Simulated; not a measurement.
**A series of single points on SnO2**

System: SnO2 (12 atoms in the cell).
Method: DFT PBEsol, scalar-relativistic, plane waves, PAW, PAW set soft_1, no spin polarisation.

The 5 runs differ only in the geometry, by a strain of the cell at fixed fractional positions. Against run 3, the strain is εxx = −0.14 η, εyy = −0.14 η and εzz = η. The structure derives from a Materials Project entry.

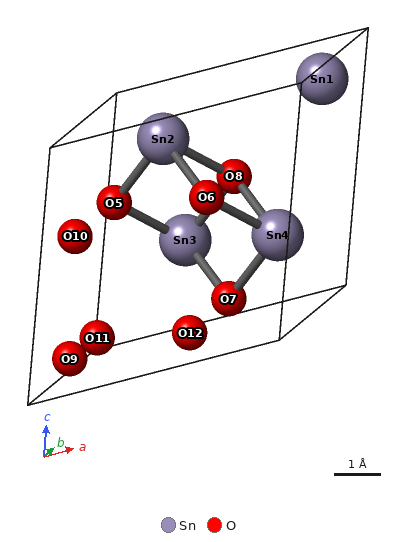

Figure 1. The structure of run 3 (ball-and-stick view of the cell of the calculation, seen slightly off an axis; atoms are numbered from 1 in the order of the input). An atom can appear more than once, as a periodic image.

## Input of run 3
```yaml
crystal:
  lattice:
    - [3.3194842212, 1.9165051087, 4.2956338811]
    - [-3.3194842212, 1.9165051087, 4.2956338811]
    - [0.0, -3.8330102173, 4.2956338812]
  atoms:
    - { symbol: Sn, position: [0.8646807174, 0.8646807174, 0.8646807174] }
    - { symbol: Sn, position: [0.3648245829, 0.3648245829, 0.8648190111] }
    - { symbol: Sn, position: [0.3648245829, 0.8648190111, 0.3648245829] }
    - { symbol: Sn, position: [0.8648190111, 0.3648245829, 0.3648245829] }
    - { symbol: O, position: [0.1235003534, 0.6233501671, 0.6233501671] }
    - { symbol: O, position: [0.6233501671, 0.1235003534, 0.6233501671] }
    - { symbol: O, position: [0.6233501671, 0.6233501671, 0.1235003534] }
    - { symbol: O, position: [0.6062113146, 0.6062113146, 0.6062113146] }
    - { symbol: O, position: [0.1234715296, 0.1234715296, 0.1234715296] }
    - { symbol: O, position: [0.1060883083, 0.1060883083, 0.6062369573] }
    - { symbol: O, position: [0.1060883083, 0.6062369573, 0.1060883083] }
    - { symbol: O, position: [0.6062369573, 0.1060883083, 0.1060883083] }
basis:
  ecutwfc: 520.0
kpoints:
  mp_grid: { grid: [6, 6, 6] }
hamiltonian:
  xc: pbesol
  pseudopotentials: { kind: paw, paw: { folder: soft_1 } }
scf:
  occupations: { method: gaussian, width: 0.05 }
output:
  forces: true
  stress: true
  eigenvalues: true
```

Command:
```bash
dft run input.yaml --threads 2 --pin off --max-ram 4096MiB --backend cpu --events-out ev --progress --plain --runs-dir out
```

Lattice vectors (Å) and fractional positions of run 3:
```
   3.319484    1.916505    4.295634
  -3.319484    1.916505    4.295634
   0.000000   -3.833010    4.295634
Sn  0.864681  0.864681  0.864681
Sn  0.364825  0.364825  0.864819
Sn  0.364825  0.864819  0.364825
Sn  0.864819  0.364825  0.364825
O   0.123500  0.623350  0.623350
O   0.623350  0.123500  0.623350
O   0.623350  0.623350  0.123500
O   0.606211  0.606211  0.606211
O   0.123472  0.123472  0.123472
O   0.106088  0.106088  0.606237
O   0.106088  0.606237  0.106088
O   0.606237  0.106088  0.106088
```

Run 4 differs from it as follows:
```diff
-    - [3.3194842212, 1.9165051087, 4.2956338811]
-    - [-3.3194842212, 1.9165051087, 4.2956338811]
-    - [0.0, -3.8330102173, 4.2956338812]
+    - [3.2941697637, 1.9018897999, 4.5295020289]
+    - [-3.2941697637, 1.9018897999, 4.5295020289]
+    - [0.0, -3.8037795996, 4.5295020289]
```

## Results, with one run withheld

```csv
run,strain parameter η (%),"free energy per atom, from the lowest run given (meV)",pressure (GPa),gap on the mesh (eV)
1,−10.1945,19.14,−5.24,0.75
2,−5.2091,5.77,−7.56,0.89
3,0.0000,0.00,−9.35,1.08
4,5.4473,?,?,?
5,11.1430,26.29,−11.81,1.51
```

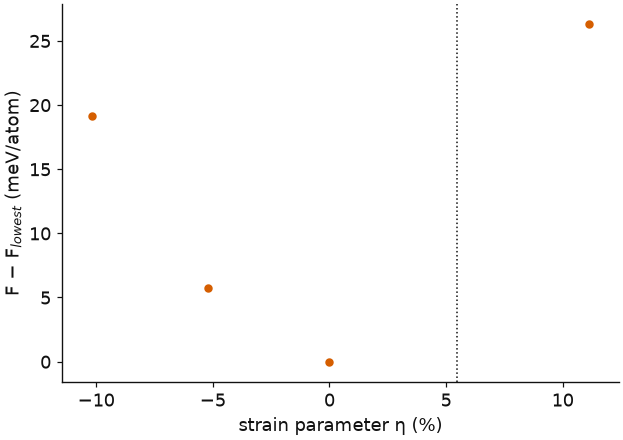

Figure 2. Free energy per atom of the runs given; the dotted line marks run 4.

Estimate the energy of run 4 from the others.

A quadratic polynomial in the coordinate, fitted to the 4 runs given, misses them by at most 0.68 meV per atom. With x = η + 1.0652, it reads F = 0.56843 − 0.28182 x + 0.19517 x² (meV per atom). At run 4 it gives 7.01 meV per atom, and the run itself gives 5.50. The fit has its minimum at η = −0.3432 %. The fit misses that run by 1.51 meV per atom. The gap on the mesh goes, without turning, from 0.75 eV in run 1 to 1.51 eV in run 5; run 4 has 1.29 eV. These are gaps of this functional on this mesh, which can miss the band edges; they aren't the measured gap.

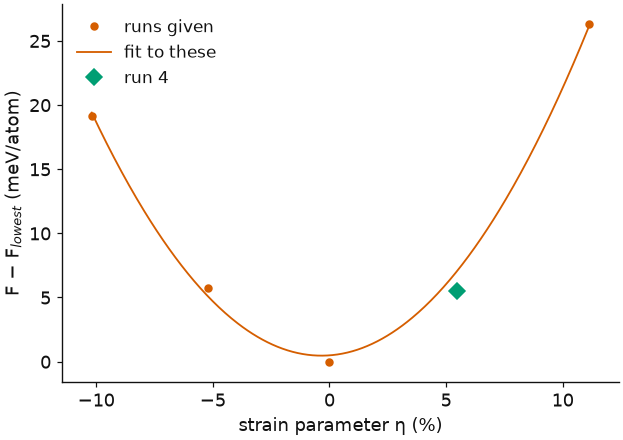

Figure 3. The fit and the withheld run.

## Output, shortened to warnings, some set-up lines, iterations and results (run 4)
```
Warning: [file] the record states the generating functional pbe (its physics header spells it `PBE`), which answers neither for hamiltonian.xc's functional nor for the pbesol family's — results may be inconsistent (PPs are generated against a specific XC)
Warning: [file] the record states the generating functional pbe (its physics header spells it `PBE`), which answers neither for hamiltonian.xc's functional nor for the pbesol family's — results may be inconsistent (PPs are generated against a specific XC)
Basis set: ecut = 520 eV, 4565 PW (Γ), exchange–correlation on 90×90×90 points (8 copies of the dense FFT grid, shifted against one another)
Symmetry: 6 space group operations
k-points: 32 of 216 (time reversal used)
Initial density: superposition of atomic densities (chi_scale 0.1, normalization cell, long waves kept (reshape's long-wave potential 0.07 eV rms))
[...]
SCF iter   1: F=—  HF=-28284.993451 eV  |F-HF|=—  |Δ(HF+E_count)|=         —  Δρ=5.56e-2  dr2=3.77e0  ethr=3.10e-3  ⟨swp⟩=5.7  Hψ=8647  notcnv=0  defer=44
SCF iter   2: F=—  HF=-28284.252899 eV  |F-HF|=—  |Δ(HF+E_count)|=   7.41e-1  Δρ=2.96e-2  dr2=1.06e0  ethr=3.10e-3  ⟨swp⟩=3.0  Hψ=4217  notcnv=0  defer=189
SCF iter   3: F=—  HF=-28284.044678 eV  |F-HF|=—  |Δ(HF+E_count)|=   2.08e-1  Δρ=5.94e-3  dr2=7.01e-2  ethr=1.02e-3  ⟨swp⟩=2.8  Hψ=3408  notcnv=0  defer=61
SCF iter   4: F=—  HF=-28284.042422 eV  |F-HF|=—  |Δ(HF+E_count)|=   2.26e-3  Δρ=2.49e-3  dr2=7.51e-3  ethr=6.74e-5  ⟨swp⟩=2.0  Hψ=3032  notcnv=0  defer=61
SCF iter   5: F=—  HF=-28284.045291 eV  |F-HF|=—  |Δ(HF+E_count)|=   2.87e-3  Δρ=7.29e-4  dr2=8.16e-4  ethr=7.22e-6  ⟨swp⟩=2.0  Hψ=2672  notcnv=0  defer=61
SCF iter   6: F=—  HF=-28284.046862 eV  |F-HF|=—  |Δ(HF+E_count)|=   1.57e-3  Δρ=1.35e-4  dr2=4.16e-5  ethr=7.85e-7  ⟨swp⟩=2.0  Hψ=2814  notcnv=0  defer=61
SCF iter   7: F=—  HF=-28284.046874 eV  |F-HF|=—  |Δ(HF+E_count)|=   1.22e-5  Δρ=1.63e-4  dr2=3.91e-5  ethr=4.00e-8  ⟨swp⟩=2.0  Hψ=2945  notcnv=0  defer=61
SCF iter   8: F=—  HF=-28284.046871 eV  |F-HF|=—  |Δ(HF+E_count)|=   3.16e-6  Δρ=2.73e-5  dr2=1.05e-6  ethr=3.76e-8  ⟨swp⟩=2.0  Hψ=2527  notcnv=0  defer=61
SCF iter   9: F=—  HF=-28284.046874 eV  |F-HF|=—  |Δ(HF+E_count)|=   2.87e-6  Δρ=2.00e-5  dr2=5.93e-7  ethr=1.01e-9  ⟨swp⟩=2.1  Hψ=2884  notcnv=0  defer=61
SCF iter  10: F=-28284.046874 eV  HF=-28284.046874 eV  |F-HF|=1.77e-8  |Δ(HF+E_count)|=   6.16e-8  Δρ=7.73e-6  dr2=7.63e-8  ethr=9.62e-11  ⟨swp⟩=8.5  Hψ=9016  notcnv=0
SCF 1 converged in 10 iterations: F = -28284.046874 eV  dr2 = 7.63e-8
SCF converged after 10 iterations
Free energy (F): -28284.046874 eV
Harris-Foulkes:  -28284.046874 eV  (|F-HF|=1.77e-8)
Internal energy: -28284.046874 eV  (E = F + TS)
E sigma→0 (E₀):  -28284.046874 eV
Fermi energy:    7.188302 eV
--- Per-component energies (eV) ---
  E_band       = -493.895984
  E_kinetic    = 2006.670851
  E_local      = -7758.481210  (includes V_loc(G=0)·N_el)
  E_nonlocal   = 1007.186747
  E_hartree    = 3471.227079
  E_xc         = -1056.022808
  E_vxc        = -1037.602925  (∫ρ·V_xc dr)
  E_paw        = -18449.132541  (= ΣΔE_a)
  E_vpaw       = -1654.128811  (= ΣTr[D̂ρ^β])
  E_aug_tail   = 0.001910  (compensation charges beyond the density's cutoff)
  E_ewald      = -7506.918563
  E_core_change = 1.421661  (= ΣΔE_core)
  E_smearing   = -0.000000  (= −TS)
  E_closure    = -0.000000  (closes the sum)
  Σ components = -28284.046874   (vs F -28284.046874, Δ=0.00e0)
--- Forces (eV/Å), atoms counted from 1 ---
  atom   1  Sn     0.00000000     0.00000000     0.00344142
  atom   2  Sn     0.00000000    -0.00063048    -0.00121065
  atom   3  Sn    -0.00054601     0.00031524    -0.00121065
  atom   4  Sn     0.00054601     0.00031524    -0.00121065
  atom   5  O     -0.00114468    -0.00066088     0.72966617
  atom   6  O      0.00114468    -0.00066088     0.72966617
  atom   7  O      0.00000000     0.00132177     0.72966617
  atom   8  O     -0.00000000    -0.00000000    -0.73063080
  atom   9  O      0.00000000     0.00000000     0.72815149
  atom  10  O      0.00000000     0.00133514    -0.72877615
  atom  11  O      0.00115627    -0.00066757    -0.72877615
  atom  12  O     -0.00115627    -0.00066757    -0.72877615
  max |Σ_I F_I| component: 2.00e-7 eV/Å
--- Stress (GPa, compression-positive) ---
      -12.826768       0.000000       0.000000
        0.000000     -12.826768       0.000000
        0.000000       0.000000      -6.499003
  P = ⅓ Tr σ = -10.7175 GPa (-107.175 kbar)
```

The program warns: the PAW datasets were made with another functional.

Cost: 5 timed runs behind this (PBEsol single point; inputs of 12 atoms) needed 37 to 41 s of wall time each (median 39 s), on 2 threads of Arm Neoverse N1. The hosts were shared, and the program was a development build.
